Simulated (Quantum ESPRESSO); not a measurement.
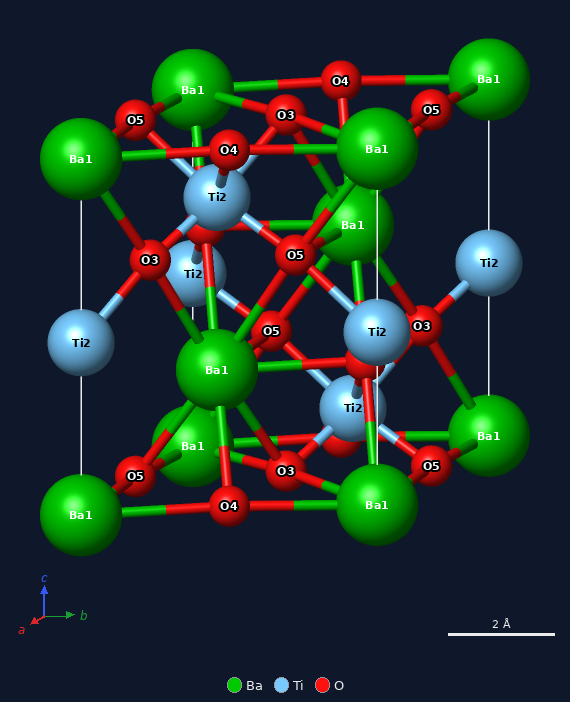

The structure as given in the input (ball-and-stick view of the cell 3 times as large as that of the calculation, set on its symmetry axes, seen slightly off an axis; atoms are numbered from 1 in the order of the input).

Relaxation of cell and atoms, with input and output: BaTiO$_{3}$ (part 1 of 2)

System: BaTiO$_{3}$ (R3m, 5 atoms in the cell).
Method: Kohn-Sham DFT of a periodic cell, PBE with D3(BJ), PseudoDojo 0.4.1 SR PBE standard, no spin polarisation (Quantum ESPRESSO 7.5).

The structure derives from an entry of the Crystallography Open Database.

### Log
```
This program is part of the open-source Quantum ESPRESSO suite
     for quantum simulation of materials; please cite
         "P. Giannozzi et al., J. Phys.:Condens. Matter 21 395502 (2009);
         "P. Giannozzi et al., J. Phys.:Condens. Matter 29 465901 (2017);
         "P. Giannozzi et al., J. Chem. Phys. 152 154105 (2020);
          URL
     in publications or presentations arising from this work. More details at

     Message from routine setup:
     using ibrav=0 with symmetry is DISCOURAGED, use correct ibrav instead

     K-points division:     npool     =       2
     Subspace diagonalization in iterative solution of the eigenvalue problem:
     a serial algorithm will be used

     G-vector sticks info
     --------------------
     sticks:   dense  smooth     PW     G-vecs:    dense   smooth      PW
     Sum        1533    1533    437                45067    45067    6877

     Using Slab Decomposition

     bravais-lattice index     =            0
     lattice parameter (alat)  =       7.5668  a.u.
     unit-cell volume          =     433.2501 (a.u.)^3
     number of atoms/cell      =            5
     number of atomic types    =            3
     number of electrons       =        40.00
     number of Kohn-Sham states=           28
     kinetic-energy cutoff     =      84.0000  Ry
     charge density cutoff     =     336.0000  Ry
     scf convergence threshold =      1.0E-09
     mixing beta               =       0.5000
     number of iterations used =            8  plain     mixing
     energy convergence thresh.=      1.0E-05
     force convergence thresh. =      4.0E-04
     press convergence thresh. =      3.0E-01
     Exchange-correlation= PBE
                           (   1   4   3   4   0   0   0)
     nstep                     =           40

     celldm(1)=   7.566841  celldm(2)=   0.000000  celldm(3)=   0.000000
     celldm(4)=   0.000000  celldm(5)=   0.000000  celldm(6)=   0.000000

     crystal axes: (cart. coord. in units of alat)
               a(1) = (   0.706100   0.407667   0.578990 )
               a(2) = (  -0.706100   0.407667   0.578990 )
               a(3) = (   0.000000  -0.815334   0.578990 )

     reciprocal axes: (cart. coord. in units 2 pi/alat)
               b(1) = (  0.708115  0.408830  0.575715 )
               b(2) = ( -0.708115  0.408830  0.575715 )
               b(3) = (  0.000000 -0.817660  0.575715 )

     PseudoPot. # 1 for Ba read from file:
     Ba.upf
     Pseudo is Norm-conserving + core correction, Zval = 10.0
     Generated using ONCVPSP code by D. R. Hamann
     Using radial grid of 1958 points,  6 beta functions with:
                l(1) =   0
                l(2) =   0
                l(3) =   1
                l(4) =   1
                l(5) =   2
                l(6) =   2

     PseudoPot. # 2 for Ti read from file:
     Ti.upf
     Pseudo is Norm-conserving + core correction, Zval = 12.0
     Generated using ONCVPSP code by D. R. Hamann
     Using radial grid of 1586 points,  6 beta functions with:
                l(1) =   0
                l(2) =   0
                l(3) =   1
                l(4) =   1
                l(5) =   2
                l(6) =   2

     PseudoPot. # 3 for O  read from file:
     O.upf
     Pseudo is Norm-conserving + core correction, Zval =  6.0
     Generated using ONCVPSP code by D. R. Hamann
     Using radial grid of  936 points,  5 beta functions with:
                l(1) =   0
                l(2) =   0
                l(3) =   1
                l(4) =   1
                l(5) =   2

     atomic species   valence    mass     pseudopotential
     Ba               10.00   137.32700     Ba( 1.00)
     Ti               12.00    47.86700     Ti( 1.00)
     O                 6.00    15.99900     O ( 1.00)

      6 Sym. Ops. (no inversion) found

   Cartesian axes

     site n.     atom                  positions (alat units)
         1        Ba     tau(   1) = (   0.0000000   0.0000000   0.0000000  )
         2        Ti     tau(   2) = (   0.0000000  -0.0000000   0.8415626  )
         3        O      tau(   3) = (   0.3467658  -0.2002053   0.5990814  )
         4        O      tau(   4) = (  -0.3467658  -0.2002053   0.5990814  )
         5        O      tau(   5) = (   0.0000000   0.4004107   0.5990814  )

     --------------------------------------------
     DFT-D3 Dispersion Correction (3-body terms):
     --------------------------------------------
       Reference C6 values for interpolation:

         atom   Coordination number   C6
         O          0.000            31.01
         O          0.993            25.63
         O          1.989            20.74
         Ti         0.000          2723.84
         Ti         1.830           604.00
         Ti         3.868           643.18
         Ba         0.000         11453.98
         Ba         0.980          8343.57
         Ba         1.847          1433.10

       Values used:

         atom   Coordination number  R0_AB[au]  C6      C8
         Ba        24.421            4.896   1433.10 443516.35
         Ti        13.382            3.557    643.18  76289.64
         O          5.491            2.345     20.74    418.58
         O          5.491            2.345     20.74    418.58
         O          5.491            2.345     20.74    418.58

         Molecular C6 ( Ry / a.u.^6 ) =      5702.92

     number of k points=    44  Fermi-Dirac smearing, width (Ry)=  0.0037
                       cart. coord. in units 2pi/alat
        k(    1) = (   0.0000000   0.0000000   0.0000000), wk =   0.0058309
        k(    2) = (   0.0000000  -0.1168086   0.0822450), wk =   0.0349854
        k(    3) = (   0.0000000  -0.2336173   0.1644899), wk =   0.0349854
        k(    4) = (   0.0000000  -0.3504259   0.2467349), wk =   0.0349854
        k(    5) = (  -0.1011593  -0.0584043   0.1644899), wk =   0.0349854
        k(    6) = (  -0.1011593  -0.1752130   0.2467349), wk =   0.0699708
        k(    7) = (  -0.1011593  -0.2920216   0.3289799), wk =   0.0699708
        k(    8) = (  -0.1011593   0.4088302  -0.1644899), wk =   0.0699708
        k(    9) = (  -0.1011593   0.2920216  -0.0822450), wk =   0.0699708
        k(   10) = (  -0.1011593   0.1752130   0.0000000), wk =   0.0349854
        k(   11) = (  -0.2023185  -0.1168086   0.3289799), wk =   0.0349854
        k(   12) = (  -0.2023185  -0.2336173   0.4112248), wk =   0.0699708
        k(   13) = (  -0.2023185   0.4672346  -0.0822450), wk =   0.0699708
        k(   14) = (  -0.2023185   0.3504259   0.0000000), wk =   0.0349854
        k(   15) = (  -0.3034778  -0.1752130   0.4934698), wk =   0.0349854
        k(   16) = (  -0.3034778   0.5256389   0.0000000), wk =   0.0349854
        k(   17) = (  -0.0000000   0.0000000   0.2467349), wk =   0.0116618
        k(   18) = (  -0.0000000  -0.1168086   0.3289799), wk =   0.0349854
        k(   19) = (  -0.0000000  -0.2336173   0.4112248), wk =   0.0349854
        k(   20) = (  -0.0000000   0.4672346  -0.0822450), wk =   0.0349854
        k(   21) = (  -0.0000000   0.3504259   0.0000000), wk =   0.0349854
        k(   22) = (  -0.0000000   0.2336173   0.0822450), wk =   0.0349854
        k(   23) = (  -0.1011593  -0.0584043   0.4112248), wk =   0.0349854
        k(   24) = (  -0.1011593  -0.1752130   0.4934698), wk =   0.0699708
        k(   25) = (  -0.1011593   0.5256389   0.0000000), wk =   0.0699708
        k(   26) = (  -0.1011593   0.4088302   0.0822450), wk =   0.0699708
        k(   27) = (  -0.1011593   0.2920216   0.1644899), wk =   0.0699708
        k(   28) = (  -0.2023185  -0.1168086   0.5757148), wk =   0.0349854
        k(   29) = (  -0.2023185   0.5840432   0.0822450), wk =   0.0699708
        k(   30) = (  -0.2023185   0.4672346   0.1644899), wk =   0.0699708
        k(   31) = (  -0.2023185   0.3504259   0.2467349), wk =   0.0699708
        k(   32) = (   0.4046370   0.2336173  -0.4112248), wk =   0.0349854
        k(   33) = (   0.4046370   0.1168086  -0.3289799), wk =   0.0699708
        k(   34) = (   0.3034778   0.1752130  -0.2467349), wk =   0.0349854
        k(   35) = (  -0.0000000   0.0000000   0.4934698), wk =   0.0116618
        k(   36) = (  -0.0000000  -0.1168086   0.5757148), wk =   0.0349854
        k(   37) = (  -0.0000000   0.5840432   0.0822450), wk =   0.0349854
        k(   38) = (  -0.0000000   0.4672346   0.1644899), wk =   0.0349854
        k(   39) = (  -0.1011593  -0.0584043   0.6579597), wk =   0.0349854
        k(   40) = (  -0.1011593   0.6424475   0.1644899), wk =   0.0699708
        k(   41) = (  -0.1011593   0.5256389   0.2467349), wk =   0.0699708
        k(   42) = (   0.5057963   0.2920216  -0.3289799), wk =   0.0349854
        k(   43) = (   0.0000000   0.0000000   0.7402047), wk =   0.0116618
        k(   44) = (   0.0000000   0.7008518   0.2467349), wk =   0.0349854

     Dense  grid:    45067 G-vectors     FFT dimensions: (  45,  45,  45)

     Initial potential from superposition of free atoms

     starting charge      39.9818, renormalised to      40.0000
     Starting wfcs are   27 randomized atomic wfcs +    1 random wfcs

     Self-consistent Calculation

     iteration #  1     ecut=    84.00 Ry     beta= 0.50
     Davidson diagonalization with overlap
     ethr =  1.00E-02,  avg # of iterations =  5.2

     total energy              =    -274.12423547 Ry
     estimated scf accuracy    <       1.83132653 Ry

     iteration #  2     ecut=    84.00 Ry     beta= 0.50
     Davidson diagonalization with overlap
     ethr =  4.58E-03,  avg # of iterations =  2.0

     total energy              =    -273.63795788 Ry
     estimated scf accuracy    <       6.18495371 Ry

     iteration #  3     ecut=    84.00 Ry     beta= 0.50
     Davidson diagonalization with overlap
     ethr =  4.58E-03,  avg # of iterations =  2.0

     total energy              =    -274.87995680 Ry
     estimated scf accuracy    <       0.32045736 Ry

     iteration #  4     ecut=    84.00 Ry     beta= 0.50
     Davidson diagonalization with overlap
     ethr =  8.01E-04,  avg # of iterations =  1.3

     total energy              =    -274.83105005 Ry
     estimated scf accuracy    <       0.12995681 Ry

     iteration #  5     ecut=    84.00 Ry     beta= 0.50
     Davidson diagonalization with overlap
     ethr =  3.25E-04,  avg # of iterations =  2.1

     total energy              =    -274.86358949 Ry
     estimated scf accuracy    <       0.01943180 Ry

     iteration #  6     ecut=    84.00 Ry     beta= 0.50
     Davidson diagonalization with overlap
     ethr =  4.86E-05,  avg # of iterations =  3.8

     total energy              =    -274.86395759 Ry
     estimated scf accuracy    <       0.00228783 Ry

     iteration #  7     ecut=    84.00 Ry     beta= 0.50
     Davidson diagonalization with overlap
     ethr =  5.72E-06,  avg # of iterations =  4.7

     total energy              =    -274.86447523 Ry
     estimated scf accuracy    <       0.00009720 Ry

     iteration #  8     ecut=    84.00 Ry     beta= 0.50
     Davidson diagonalization with overlap
     ethr =  2.43E-07,  avg # of iterations =  2.2

     total energy              =    -274.86445960 Ry
     estimated scf accuracy    <       0.00005245 Ry

     iteration #  9     ecut=    84.00 Ry     beta= 0.50
     Davidson diagonalization with overlap
     ethr =  1.31E-07,  avg # of iterations =  1.0

     total energy              =    -274.86446790 Ry
     estimated scf accuracy    <       0.00000002 Ry

     iteration # 10     ecut=    84.00 Ry     beta= 0.50
     Davidson diagonalization with overlap
     ethr =  5.66E-11,  avg # of iterations =  4.6

     total energy              =    -274.86446798 Ry
     estimated scf accuracy    <       0.00000003 Ry

[... 58 further cycles ...]
     iteration #  4     ecut=    84.00 Ry     beta= 0.50
     Davidson diagonalization with overlap
     ethr =  8.22E-04,  avg # of iterations =  1.1

     total energy              =    -274.83203047 Ry
     estimated scf accuracy    <       0.13500632 Ry

     iteration #  5     ecut=    84.00 Ry     beta= 0.50
     Davidson diagonalization with overlap
     ethr =  3.38E-04,  avg # of iterations =  2.0

     total energy              =    -274.86436521 Ry
     estimated scf accuracy    <       0.01599136 Ry

     iteration #  6     ecut=    84.00 Ry     beta= 0.50
     Davidson diagonalization with overlap
     ethr =  4.00E-05,  avg # of iterations =  2.8

     total energy              =    -274.86469246 Ry
     estimated scf accuracy    <       0.00188763 Ry

     iteration #  7     ecut=    84.00 Ry     beta= 0.50
     Davidson diagonalization with overlap
     ethr =  4.72E-06,  avg # of iterations =  4.5

     total energy              =    -274.86512028 Ry
     estimated scf accuracy    <       0.00009399 Ry

     iteration #  8     ecut=    84.00 Ry     beta= 0.50
     Davidson diagonalization with overlap
     ethr =  2.35E-07,  avg # of iterations =  1.7

     total energy              =    -274.86511010 Ry
     estimated scf accuracy    <       0.00003917 Ry

     iteration #  9     ecut=    84.00 Ry     beta= 0.50
     Davidson diagonalization with overlap
     ethr =  9.79E-08,  avg # of iterations =  1.1

     total energy              =    -274.86511614 Ry
     estimated scf accuracy    <       0.00000005 Ry

     iteration # 10     ecut=    84.00 Ry     beta= 0.50
     Davidson diagonalization with overlap
     ethr =  1.16E-10,  avg # of iterations =  3.8

     total energy              =    -274.86511619 Ry
     estimated scf accuracy    <       0.00000004 Ry

     iteration # 11     ecut=    84.00 Ry     beta= 0.50
     Davidson diagonalization with overlap
     ethr =  9.07E-11,  avg # of iterations =  2.3

     total energy              =    -274.86511620 Ry
     estimated scf accuracy    <          3.6E-09 Ry

     iteration # 12     ecut=    84.00 Ry     beta= 0.50
     Davidson diagonalization with overlap
     ethr =  8.97E-12,  avg # of iterations =  2.0

     total energy              =    -274.86511620 Ry
     estimated scf accuracy    <          6.8E-10 Ry

     iteration # 13     ecut=    84.00 Ry     beta= 0.50
     Davidson diagonalization with overlap
     ethr =  1.70E-12,  avg # of iterations =  1.0

     End of self-consistent calculation

          k = 0.0000 0.0000 0.0000 (  5719 PWs)   bands (ev):

   -46.1629 -22.4383 -22.4383 -22.4352 -14.6928  -6.6143  -5.9438  -5.9438
     0.1506   0.1512   0.1512   7.8939   7.8939   7.8947   8.7832   8.7832
     9.0561   9.5302   9.6659   9.6659  12.5642  12.5642  12.7187  14.6172
    14.6172  15.2322  15.2322  17.3298

          k =-0.0000-0.1162 0.0818 (  5703 PWs)   bands (ev):

   -46.1627 -22.4467 -22.4379 -22.4356 -14.6729  -6.6241  -5.9376  -5.9316
     0.1782   0.1790   0.2240   7.5609   7.8407   7.8519   8.5817   8.5989
     8.9254   9.2247   9.5830   9.6264  12.5918  12.8508  12.8515  14.6146
    15.0829  15.5911  15.6097  17.8085

          k =-0.0000-0.2324 0.1635 (  5720 PWs)   bands (ev):

   -46.1623 -22.4672 -22.4371 -22.4349 -14.6276  -6.7033  -5.9234  -5.8350
     0.2405   0.2448   0.3854   6.8672   7.6687   7.6874   8.2792   8.2948
     8.6369   8.7833   9.3519   9.4078  12.6666  13.3436  13.4535  14.6051
    15.7818  16.3987  16.5640  18.4785

          k = 0.0000-0.3487 0.2453 (  5722 PWs)   bands (ev):

   -46.1620 -22.4836 -22.4365 -22.4343 -14.5905  -6.8012  -5.9120  -5.7113
     0.2923   0.2997   0.5130   6.3471   7.4884   7.5043   8.0713   8.1046
     8.4506   8.5495   9.1518   9.2793  12.7171  13.8057  13.9235  14.5843
    16.1509  17.0786  17.5140  18.3760

          k =-0.1007-0.0581 0.1635 (  5710 PWs)   bands (ev):

   -46.1625 -22.4469 -22.4455 -22.4362 -14.6545  -6.6113  -5.9382  -5.9228
     0.1445   0.2076   0.3137   7.3985   7.6769   7.8167   8.2288   8.4583
     8.9061   9.0605   9.5200   9.5656  12.8153  12.8596  13.0262  14.8412
    15.3270  15.9107  15.9818  18.0661

          k =-0.1007-0.1743 0.2453 (  5724 PWs)   bands (ev):

   -46.1622 -22.4666 -22.4452 -22.4355 -14.6122  -6.6437  -5.9172  -5.8567
     0.1776   0.2746   0.4073   6.8168   7.4812   7.6826   7.7609   8.1932
     8.5713   8.9922   9.2997   9.4351  12.8762  13.3831  13.4882  14.8964
    16.0117  16.6261  16.9296  18.6931

          k =-0.1007-0.2906 0.3270 (  5725 PWs)   bands (ev):

   -46.1619 -22.4830 -22.4445 -22.4349 -14.5774  -6.7146  -5.8996  -5.7501
     0.2431   0.3329   0.4396   6.3226   7.3100   7.4873   7.5114   8.0599
     8.5014   8.8561   9.1556   9.2616  12.9116  13.8199  13.9315  14.8825
    16.4081  17.2686  17.8782  18.6520

          k =-0.1007 0.4068-0.1635 (  5719 PWs)   bands (ev):

   -46.1618 -22.4830 -22.4445 -22.4349 -14.5772  -6.7157  -5.9000  -5.7500
     0.2389   0.3319   0.4495   6.3076   7.2302   7.4924   7.6050   8.0659
     8.5285   8.8028   9.1467   9.2940  12.9024  13.8006  13.9317  14.8835
    16.4162  17.2642  17.8737  18.6598

          k =-0.1007 0.2906-0.0818 (  5721 PWs)   bands (ev):

   -46.1622 -22.4668 -22.4452 -22.4355 -14.6116  -6.6463  -5.9186  -5.8558
     0.1731   0.2740   0.4221   6.7874   7.3491   7.6702   7.9361   8.2083
     8.6165   8.8979   9.3131   9.4816  12.8395  13.3438  13.4940  14.8938
    16.0362  16.6083  16.9235  18.7166

          k =-0.1007 0.1743 0.0000 (  5717 PWs)   bands (ev):
```

The PBE+D3(BJ) cell relaxation behind this (5 atoms in its input) took 7.6 min of wall time on 2 MPI ranks of Arm Neoverse V1. Command: `OMP_NUM_THREADS=1 mpirun -n 2 pw.x -nk 2 -in pw.in > pw.out`. The host was shared with other jobs, which can slow a run.
